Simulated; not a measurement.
**Single-point calculation of C12H (part 2 of 2)**

Continued. System: C12H (slab, 26 atoms in the cell). Method: DFT PBE, scalar-relativistic, plane waves, PAW, PAW set soft_1, no spin polarisation; cutoff 420 eV, 5×5×1 k-mesh, Gaussian smearing of 0.05 eV. The structure derives from an entry of the Crystallography Open Database.

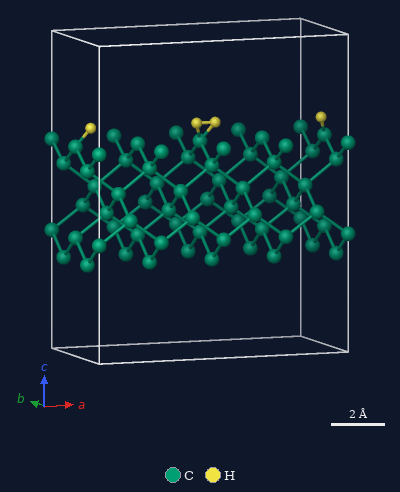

The structure as given in the input (ball-and-stick view of the 2 × 1 repeat of the cell, with the vacuum cut short, seen slightly off an axis). An atom can appear more than once, as a periodic image.

## Output, continued
```
--- Forces (eV/Å), atoms counted from 1 ---
  atom   1  C      0.00000000     0.01455167     2.17018656
  atom   2  C      0.00000000    -0.02467056     2.15798119
  atom   3  C      0.00000000     0.05547601     2.26209043
  atom   4  C      0.00000000    -0.06457481     2.26110564
  atom   5  C      0.00000000     0.02021968    -2.53361756
  atom   6  C      0.00000000     0.01352551    -2.48638280
  atom   7  C      0.00000000    -0.07128480    -2.50021793
  atom   8  C      0.00000000     0.01022047    -2.62784456
  atom   9  C      0.16975071     0.03862833     0.10119185
  atom  10  C      0.16894935    -0.05008456     0.24592734
  atom  11  C     -0.16975071     0.03862833     0.10119185
  atom  12  C     -0.16894935    -0.05008456     0.24592734
  atom  13  C     -0.31845920    -0.13517477    -0.14988340
  atom  14  C     -0.18870497    -0.22987982     0.17417628
  atom  15  C      0.31845920    -0.13517477    -0.14988340
  atom  16  C      0.18870497    -0.22987982     0.17417628
  atom  17  C      0.00000000    -1.29706338    -4.31333637
  atom  18  C      0.00000000     1.46632368     0.44291309
  atom  19  C      0.00000000     0.08649589     0.06446500
  atom  20  C      0.00000000    -0.02271085     0.09113718
  atom  21  C      0.00000000     0.49716562     0.88132073
  atom  22  C      0.00000000    -1.16751578    -3.10522836
  atom  23  C      0.00000000     0.10489912    -0.00933154
  atom  24  C      0.00000000    -0.30089687     0.05524770
  atom  25  H     -8.19798942     0.71644937     3.22335004
  atom  26  H      8.19798942     0.71644937     3.22335004
  max |Σ_I F_I| component: 3.77e-5 eV/Å
--- Band table (eV; the first three rows and the last of 9) ---
  k-point 0: bands = ["-22.6239", "-20.5075", "-19.0742", "-18.3560", "-18.3362", "-18.1857", "-17.4936", "-16.5698", "-15.6143", "-15.0927", "-14.6606", "-14.3345", "-14.3224", "-14.1025", "-13.7917", "-13.6850", "-12.7987", "-12.0886", "-11.9747", "-11.8417", "-11.5499", "-10.3490", "-9.3850", "-9.2811", "-9.1681", "-8.7981", "-8.3255", "-8.0765", "-7.7362", "-7.3305", "-7.2872", "-6.8407", "-6.1487", "-5.6343", "-5.4758", "-5.1253", "-5.1023", "-4.6885", "-4.6726", "-4.4996", "-3.9109", "-3.3865", "-3.1577", "-3.1285", "-2.9857", "-2.8876", "-2.5033", "-1.9856", "-1.9074", "-1.8840", "-1.5935", "-1.0611", "0.4530", "1.5968", "2.6436", "2.7078", "2.8296", "2.9170", "3.2863", "3.5841", "4.3495", "4.6516", "4.7365", "5.4899", "5.5652", "5.8391", "5.8916", "5.9561", "6.1541", "6.2444", "6.3533", "6.4681", "6.5962", "6.6941", "6.8532"]
  k-point 1: bands = ["-22.4470", "-20.4509", "-19.7158", "-18.8151", "-18.1866", "-17.7528", "-17.2088", "-16.4232", "-15.7083", "-15.6580", "-15.4620", "-14.7342", "-14.1794", "-13.5343", "-13.3705", "-12.9729", "-12.9603", "-12.0348", "-11.6393", "-11.1064", "-10.6986", "-10.0603", "-9.9940", "-9.2385", "-9.0700", "-8.5720", "-8.5292", "-8.3392", "-7.9067", "-7.6622", "-7.1865", "-6.9418", "-6.2436", "-6.0255", "-5.9394", "-5.6676", "-5.3733", "-5.0374", "-4.6762", "-4.5317", "-4.2315", "-4.0142", "-3.4212", "-3.1880", "-2.8901", "-2.5715", "-2.3820", "-2.0609", "-1.9831", "-1.6680", "-1.6101", "-1.0913", "0.5423", "1.6109", "2.5880", "2.8433", "2.8568", "3.3713", "3.7082", "3.7792", "4.7442", "4.8284", "5.2425", "5.3131", "5.5539", "5.7344", "6.0576", "6.2817", "6.3724", "6.5190", "6.5833", "6.6476", "6.8761", "7.1045", "7.1063"]
  k-point 2: bands = ["-21.9276", "-21.0597", "-19.9828", "-18.8157", "-18.0144", "-17.6812", "-17.1201", "-16.8458", "-16.3838", "-15.9038", "-15.3533", "-14.8600", "-13.9325", "-13.4566", "-13.1152", "-12.6260", "-11.8413", "-11.3686", "-11.1863", "-10.6833", "-10.1838", "-9.5609", "-9.4709", "-9.0602", "-8.9101", "-8.8194", "-8.7550", "-8.3770", "-8.3355", "-7.9485", "-7.6873", "-7.4607", "-7.0930", "-6.7684", "-6.2478", "-6.1774", "-6.1244", "-5.6431", "-5.1365", "-4.8268", "-4.3645", "-4.1462", "-3.1862", "-2.9188", "-2.7386", "-2.5656", "-2.3542", "-2.1777", "-2.0675", "-1.7220", "-1.4849", "-1.3362", "0.7300", "1.6795", "2.4452", "2.6563", "2.7703", "4.0754", "4.2914", "4.9136", "5.0809", "5.1978", "5.3093", "5.4599", "5.8078", "5.9464", "6.0573", "6.3715", "6.3826", "6.4757", "6.6662", "6.9000", "6.9082", "7.0118", "7.0638"]
  k-point 8: bands = ["-21.2780", "-20.5582", "-20.2217", "-19.6518", "-19.1384", "-18.2624", "-17.7814", "-17.2390", "-16.3327", "-14.9578", "-14.6475", "-14.1654", "-13.5080", "-12.9921", "-12.3959", "-11.4362", "-11.3479", "-11.1191", "-10.7908", "-10.5821", "-10.0340", "-9.7378", "-9.6201", "-9.4699", "-9.2181", "-8.9420", "-8.7711", "-8.5191", "-8.3436", "-8.0616", "-7.9618", "-7.7638", "-7.4642", "-7.0043", "-6.7615", "-6.5637", "-6.4309", "-6.1341", "-5.8639", "-5.7264", "-5.3044", "-3.9690", "-2.9339", "-2.8060", "-2.6576", "-2.5113", "-2.3610", "-2.1938", "-1.6583", "-0.9500", "-0.7853", "-0.4281", "-0.4102", "0.1067", "0.6095", "0.7161", "2.9432", "4.7026", "4.9772", "5.4320", "5.6452", "5.7647", "5.9728", "6.3130", "6.5644", "6.7945", "6.9289", "7.1358", "7.3049", "7.3550", "7.4673", "7.5868", "7.6297", "7.6686", "7.7439"]
```

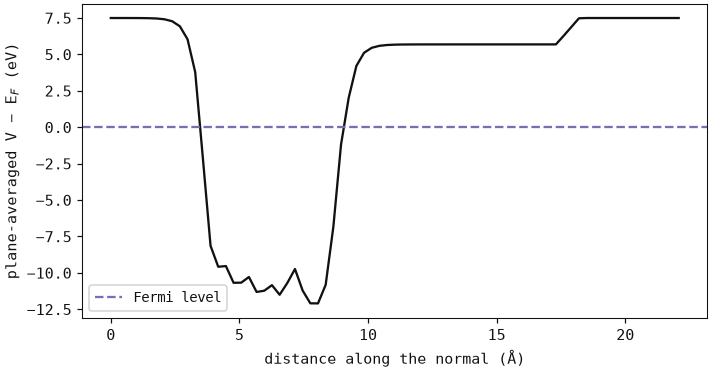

Plane average of the electrostatic potential energy of an electron across the cell, from the Fermi level. The vacuum level lies 5.68 eV above the Fermi level on the upper side and 7.49 eV on the lower.

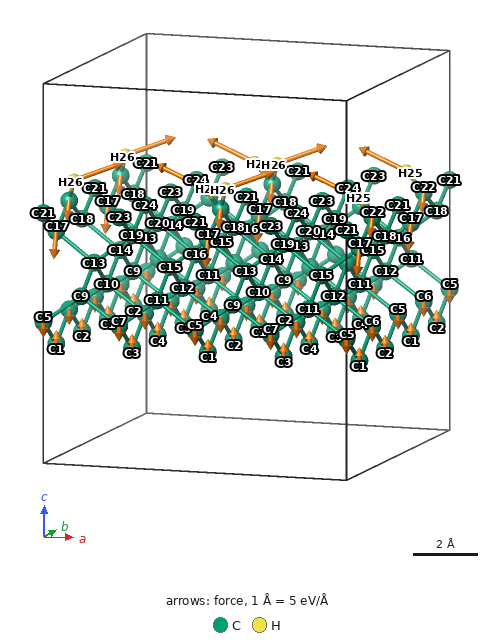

Forces on the atoms as orange arrows (ball-and-stick view of the 2 × 2 repeat of the cell, with the vacuum cut short, seen slightly off an axis; atoms are numbered from 1 in the order of the input); the smallest are left out. The largest act on H25, H26 (8.84 eV/Å); C17 (4.50 eV/Å); C22 (3.32 eV/Å). The geometry is not a stationary point of this energy.

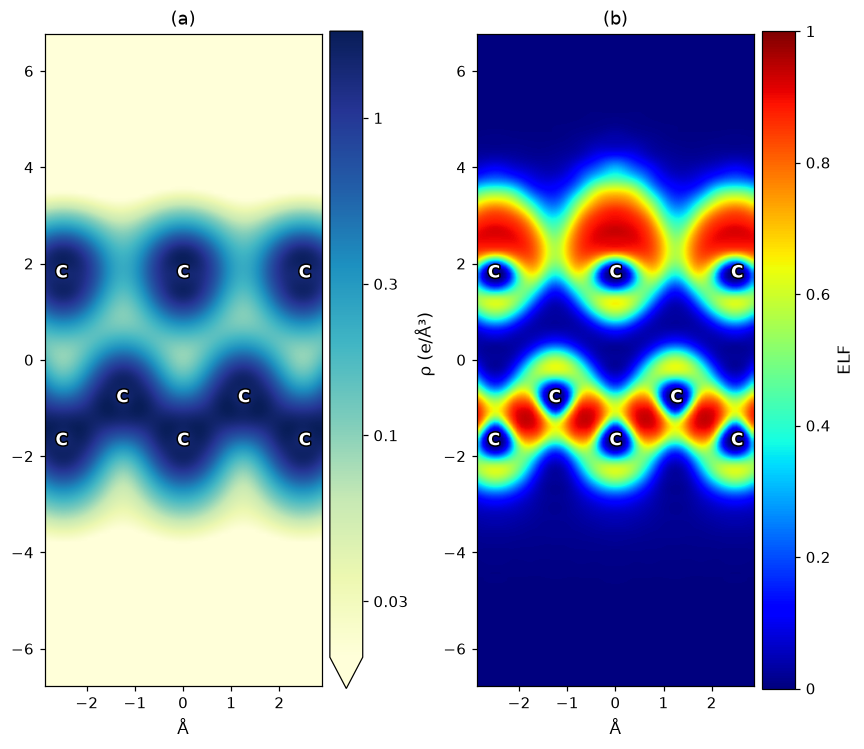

(a) valence pseudo-density; (b) ELF on the (010) plane of the calculation cell, a cut from vacuum to vacuum. The section cuts through C sites. The density dies away to nearly zero in the vacuum. The plotted fields are those of the smooth pseudo-waves, so they aren't physical inside the PAW spheres.

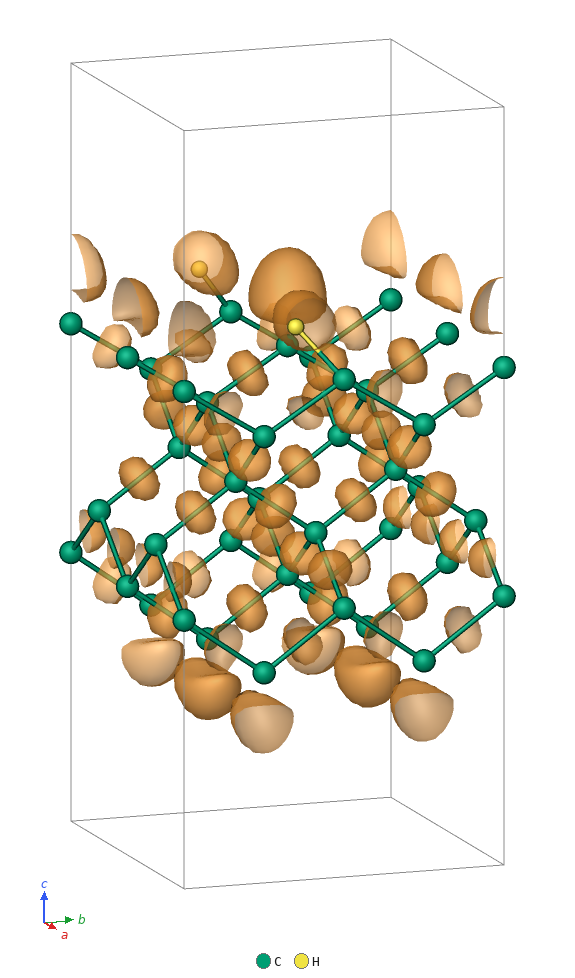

Isosurface of the ELF at 0.85 (orange), seen slightly off an axis. Only the valence region is drawn (cores and ρ < 0.01 e/Å³ removed). Sticks mark near contacts. Along the contacts the grid gives the following. H–H (0.75 Å): the ELF is about 0.95 at the midpoint (a covalent bond by its length).

## Key numbers

| quantity | value |
| --- | --- |
| outcome | converged |
| electrons treated | 98 |
| free energy | −6023.2267 eV |
| work function, top face | 5.68 eV |
| work function, bottom face | 7.49 eV |
| Fermi energy | −1.699 eV |
| gap on the k-point mesh | none (metallic) |
| work function (upper face) | 5.68 eV |
| largest force (length of the vector) | 8.838 eV/Å |
| wall time | 62 s (CPU time 2 min) |
| peak memory | 0.9 GiB |

Warnings of the run: the exchange-correlation potential is rough where the density is thin.

Hardware used: 2 threads of Arm Neoverse N1. The host was shared with other jobs. The program was a development build.
